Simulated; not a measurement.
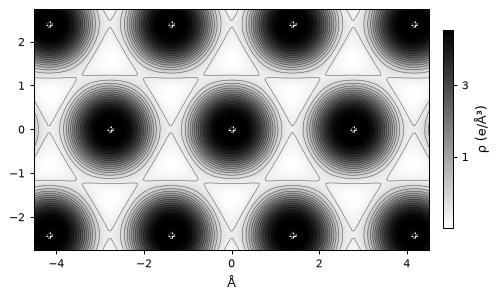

The valence electron density on a plane through atoms (crosses mark nuclei in the plane).

Method: DFT PBE, scalar-relativistic, plane waves, PAW.

Candidates:
A. C, a = 2.47 Å, b = 2.47 Å, c = 25.73 Å, α = 90.00°, β = 90.00°, γ = 120.00°. Space group R-3m; a cell that goes back to a database of computed crystals (as listed there, or changed since), not necessarily the ambient phase.
B. Re, a = 2.78 Å, b = 2.78 Å, c = 20.15 Å, α = 90.00°, β = 90.00°, γ = 120.00°. Space group R-3m; a cell that goes back to a database of computed crystals (as listed there, or changed since), not necessarily the ambient phase; computed without spin polarisation.
C. CuO, a = 2.86 Å, b = 2.86 Å, c = 5.13 Å, α = 90.01°, β = 90.01°, γ = 89.90°. Space group Cccm; changed on purpose from its base cell (volume × 0.94, shape and atoms relaxed); computed pressure about 10 GPa in this cell; computed without spin polarisation.

### Which system is this?

Candidate B: Re on the (001) plane of the conventional cell, which holds Re. Re–Re (2.78 Å): the density is about 0.41 e/Å³ at the midpoint.

Wall times: PBE fixed-volume relaxation (4 atoms), 56 s; PBE cell relaxation (2 runs, 3 to 4 atoms), 2.9 to 5.5 min each. They ran on one thread of various Arm Neoverse and Intel Xeon processors. This isn't a like-for-like benchmark. The hosts were shared, so the times are rough. The program was a development build.
